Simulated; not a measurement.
Given this structure:

```cif
data_structure
_symmetry_space_group_name_H-M 'P 1'
_symmetry_Int_Tables_number 1
_cell_length_a 6.0165
_cell_length_b 6.0165
_cell_length_c 19.4837
_cell_angle_alpha 90.000
_cell_angle_beta 90.000
_cell_angle_gamma 120.000
_cell_volume 610.79
loop_
_atom_site_label
_atom_site_type_symbol
_atom_site_fract_x
_atom_site_fract_y
_atom_site_fract_z
_atom_site_occupancy
Sn1 Sn 0.33333 0.66667 0.33300 1
P1 P 0.00000 0.00000 0.27671 1
P2 P 0.33333 0.66667 0.05730 1
S1 S 0.00618 0.32739 0.24855 1
S2 S 0.67261 0.67879 0.24855 1
S3 S 0.32121 0.99382 0.24855 1
S4 S 0.65356 0.99622 0.08490 1
S5 S 0.00378 0.65734 0.08490 1
S6 S 0.34266 0.34644 0.08490 1
Sn2 Sn 0.00000 0.00000 0.66633 1
P3 P 0.66667 0.33333 0.61005 1
P4 P 0.00000 0.00000 0.39063 1
S7 S 0.67285 0.66072 0.58188 1
S8 S 0.33928 0.01212 0.58188 1
S9 S 0.98788 0.32715 0.58188 1
S10 S 0.32022 0.32955 0.41824 1
S11 S 0.67045 0.99067 0.41824 1
S12 S 0.00933 0.67978 0.41824 1
Sn3 Sn 0.66667 0.33333 0.99967 1
P5 P 0.33333 0.66667 0.94338 1
P6 P 0.66667 0.33333 0.72397 1
S13 S 0.33952 0.99406 0.91521 1
S14 S 0.00594 0.34546 0.91521 1
S15 S 0.65454 0.66048 0.91521 1
S16 S 0.98689 0.66288 0.75157 1
S17 S 0.33712 0.32400 0.75157 1
S18 S 0.67600 0.01311 0.75157 1
```

> What would you see if this were drawn?

The material is SnP2S6. The atoms follow space group R3 (No. 146); the Bravais lattice is rhombohedral (trigonal R). Content of the cell: 3 Sn, 6 P, 18 S (Z = 3). Sn bonds to six S in a distorted octahedral arrangement at 2.59 Å. The P atoms are each bonded to three S and one P in a distorted tetrahedral arrangement (2.03 Å to S, 2.22 Å to P). S bonds to one Sn and one P in a bent arrangement (2.59 Å to Sn, 2.03 Å to P). The contacts within bonding distance build SnP2S6 layers parallel to (001).

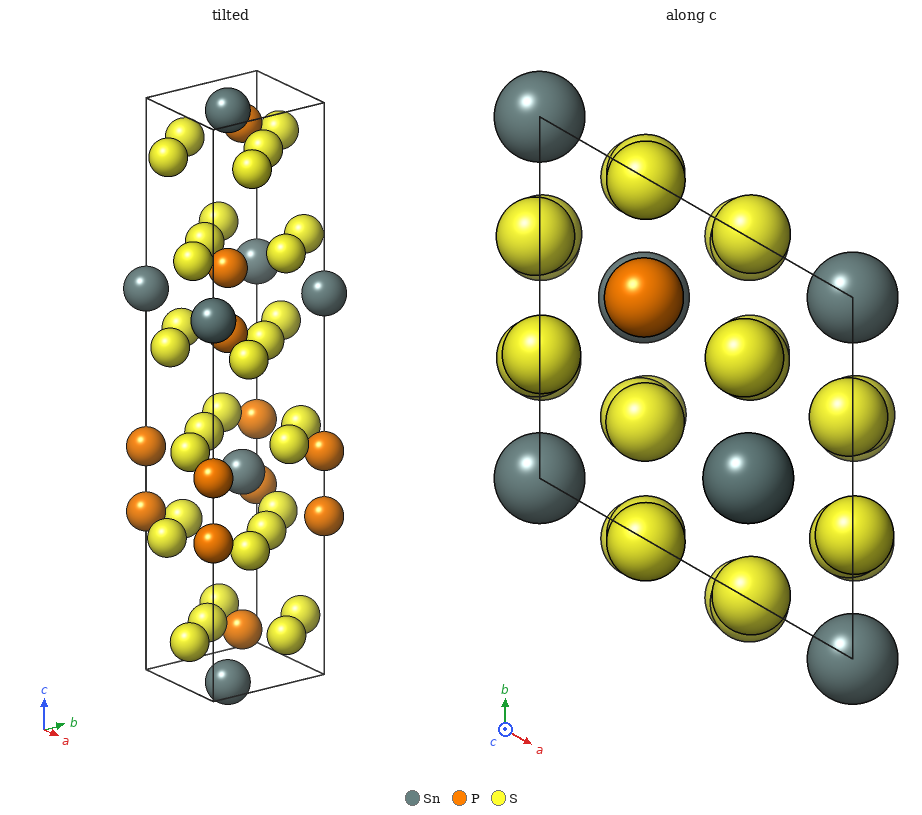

Spheres-only representation of a periodic structure, projected slightly off an axis and along the c axis. The wireframe shows the conventional unit cell.

The structure was taken from a structure listed in the Materials Project. Earlier steps of the study may have refined or changed the cell and positions. A calculation with the program used it as input.

The PBE0 single point behind this (9 atoms in its input) took 2 min on 8 threads of Intel Xeon Platinum 8488C (Sapphire Rapids). Command: `dft run input.yaml --threads 8 --pin off --max-ram 12902MiB --backend cpu --events-out ev --progress --plain --runs-dir out`. The host was shared with other jobs. The program was a development build.
